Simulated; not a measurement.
**MoTe$_{2}$: single-point calculation (part 1 of 3)**

System: MoTe$_{2}$ (P6₃/mmc, 6 atoms in the cell).
Method: DFT r2SCAN, scalar-relativistic, plane waves, PAW, spin-polarised.

The structure derives from an entry of the Crystallography Open Database. It belongs to a series of runs on one base structure; here: natural orbitals of the symmetric run, filled by rank. Figures and captions count atoms from 1; the log counts them from 0 in places.

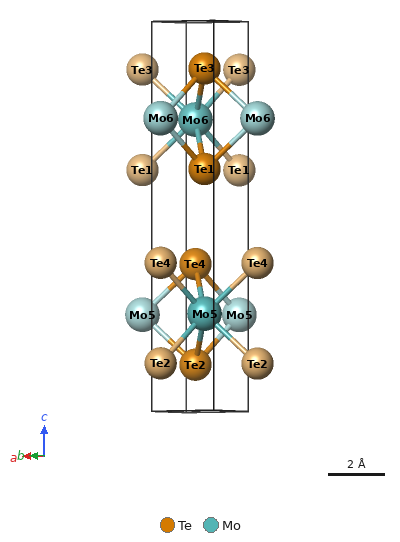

Fig. 1: The structure as given in the input (ball-and-stick view of the cell of the calculation, seen at an oblique angle; neighbours outside the cell are drawn fainter; atoms are numbered from 1 in the order of the input). An atom can appear more than once, as a periodic image. Near neighbours in the periodic cell (some may lie outside the picture): Te has 3 Mo at 2.72 Å; Mo has 6 Te at 2.72 Å.

Summary

```json
{"quantity": "outcome", "value": "converged"}
{"quantity": "space group (tolerance 0.01 Å)", "value": "P6₃/mmc (194)"}
{"quantity": "electrons treated", "value": "92"}
{"quantity": "free energy", "value": "−37916.2252 eV"}
{"quantity": "Fermi energy", "value": "12.853 eV"}
{"quantity": "gap on the k-point mesh", "value": "0.94 eV"}
{"quantity": "net moment of the cell", "value": "0.00 μB"}
{"quantity": "integrated absolute moment", "value": "0.00 μB"}
{"quantity": "pressure", "value": "2.24 GPa"}
{"quantity": "largest force (length of the vector)", "value": "0.074 eV/Å"}
{"quantity": "hardware", "value": "8 threads of Arm Neoverse V2, 24 GiB of memory available, shared host"}
{"quantity": "wall time", "value": "29 s (CPU time 3.7 min)"}
{"quantity": "peak memory", "value": "1.5 GiB"}
```

Notes

Warnings of the run: starting moments were lost or changed; the typed occupations were not kept; no lower state was ruled out; the occupation matrices lower the symmetry.

Input
```yaml
crystal:
  lattice:
    - [3.51819974, 0.0, 0.0]
    - [-1.75909987, 3.04685035, 0.0]
    - [0.0, 0.0, 13.97359995]
  atoms:
    - { symbol: Te, position: [0.3333333333, 0.6666666667, 0.621] }
    - { symbol: Te, position: [0.6666666667, 0.3333333333, 0.121] }
    - { symbol: Te, position: [0.3333333333, 0.6666666667, 0.879] }
    - { symbol: Te, position: [0.6666666667, 0.3333333333, 0.379] }
    - { symbol: Mo, position: [0.3333333333, 0.6666666667, 0.25], spin: 2.0 }
    - { symbol: Mo, position: [0.6666666667, 0.3333333333, 0.75], spin: 2.0 }
basis:
  ecutwfc: 500
  ecutrho_ratio: 4
kpoints:
  mp_grid: { grid: [6, 6, 2] }
hamiltonian:
  xc: r2scan
  hubbard:
    sites:
      - { site: 4, l: d, u_eff: 0.0, starting_ns: [{ spin: up, occupation_matrix: s4up }, { spin: down, occupation_matrix: s4down }] }
      - { site: 5, l: d, u_eff: 0.0, starting_ns: [{ spin: up, occupation_matrix: s5up }, { spin: down, occupation_matrix: s5down }] }
    occupation_matrices:
      s4up:
        matrix:
          - [0.97, 0.0, 0.0, 0.0, 0.0]
          - [0.0, 0.02, 0.0, 0.0, 0.0]
          - [0.0, 0.0, 0.02, 0.0, 0.0]
          - [0.0, 0.0, 0.0, 0.02, 0.0]
          - [0.0, 0.0, 0.0, 0.0, 0.97]
      s4down:
        matrix:
          - [0.02, 0.0, 0.0, 0.0, 0.0]
          - [0.0, 0.02, 0.0, 0.0, 0.0]
          - [0.0, 0.0, 0.02, 0.0, 0.0]
          - [0.0, 0.0, 0.0, 0.02, 0.0]
          - [0.0, 0.0, 0.0, 0.0, 0.02]
      s5up:
        matrix:
          - [0.97, 0.0, 0.0, 0.0, 0.0]
          - [0.0, 0.02, 0.0, 0.0, 0.0]
          - [0.0, 0.0, 0.02, 0.0, 0.0]
          - [0.0, 0.0, 0.0, 0.02, 0.0]
          - [0.0, 0.0, 0.0, 0.0, 0.97]
      s5down:
        matrix:
          - [0.02, 0.0, 0.0, 0.0, 0.0]
          - [0.0, 0.02, 0.0, 0.0, 0.0]
          - [0.0, 0.0, 0.02, 0.0, 0.0]
          - [0.0, 0.0, 0.0, 0.02, 0.0]
          - [0.0, 0.0, 0.0, 0.0, 0.02]
    ns_hold: { iters: 10 }
scf:
  occupations: { method: gaussian, width: 0.05 }
  lower_state_search: "off"
  max_iter: 150
output:
  forces: true
  stress: true
  eigenvalues: true
  populations: true
  hubbard: { sites: [{ site: 4, l: d }, { site: 5, l: d }] }
  write_density: true
  write_potential: true
  elf: true
  volumetric_format: npy
magnetization:
  spin_polarized: true
```

Run as:
```bash
dft run input.yaml --threads 8 --pin off --max-ram 12288MiB --backend cpu --events-out ev --progress --plain --runs-dir out
```

Output
```
Warning: crystal.symmetry: narrowed to the stabiliser of the occupation matrices — unitary ops 24 → 8; lowered by the specified shells (site 4, l: d), (site 5, l: d); largest admitted image defect 8.9e-16, smallest excluded 7.1e-1 — at a splitting's scale: the group the occupation matrices' own texture admits
Te: projections on atomic orbitals take those of the free atom [Kr] 4d10 5s2 5p4, of charge +0.00 (hamiltonian.pseudopotentials.projection_atoms); the dataset's partial waves leave at most 7.8e-6 of an orbital's norm unspanned inside its sphere
Mo: projections on atomic orbitals take those of the free atom [Ar 3d10] 4s2 4p6 4d5 5s1, of charge +0.00 (hamiltonian.pseudopotentials.projection_atoms); the dataset's partial waves leave at most 6.0e-6 of an orbital's norm unspanned inside its sphere
Engine: dft, aarch64-unknown-linux-gnu
Pseudopotentials: kind: paw
Pseudopotential: Te, paw, valence charge 16, recommended cutoff 500 eV (meta_gga), Te.paw
Pseudopotential: Mo, paw, valence charge 14, recommended cutoff 500 eV (meta_gga), Mo.paw
Functional definition: r2SCAN
  parameter k0 = 0.174
  parameter k1 = 0.065
  parameter a1 = 4.9479
  exchange = r2scan_x(k0 = k0, k1 = k1, a1 = a1)
  correlation = r2scan_c
Crystal: 6 atoms, lattice volume = 149.789 Å³
Basis set: ecut = 500 eV, 3795 PW (Γ), exchange–correlation on 108×108×432 points (64 copies of the dense FFT grid, shifted against one another)
Bands: 58, of which v1, the nominal top of the filled ones, is band 46 counted from 1 (45 counted from 0)
Symmetry: 8 space group operations
k-points: 26 of 72
Non-local potential: Te, projectors of the file, l = 0: 2, l = 1: 2, l = 2: 2, l = 3: 2
Non-local potential: Mo, projectors of the file, l = 0: 3, l = 1: 2, l = 2: 2, l = 3: 1
PAW form: soft (Blöchl's): semilocal exchange-correlation on the pseudo side does not see the compensation charge
PAW frozen core: Te, regenerated for the run's functional (the file was generated under x = pbe(κ = 0.804, μ = 0.2195149727645171), c = pbe(β = 0.06672455060314922))
PAW frozen core: Mo, regenerated for the run's functional (the file was generated under x = pbe(κ = 0.804, μ = 0.2195149727645171), c = pbe(β = 0.06672455060314922))
PAW one-centre angular grid: Te, 590 points (default); XC on 160 Gauss nodes
PAW one-centre angular grid: Mo, 590 points (default); XC on 160 Gauss nodes
Initial density: superposition of atomic densities (chi_scale 0.1, normalization cell)
Starting moments: Σ|m| = 4 μB on 2 of 6 sites
Initial wavefunctions: pseudopotential atomic-orbital guess
Functional: x = r2scan, c = r2scan; τ floored in thin density (d = 2e-4 eV/Å³)
```
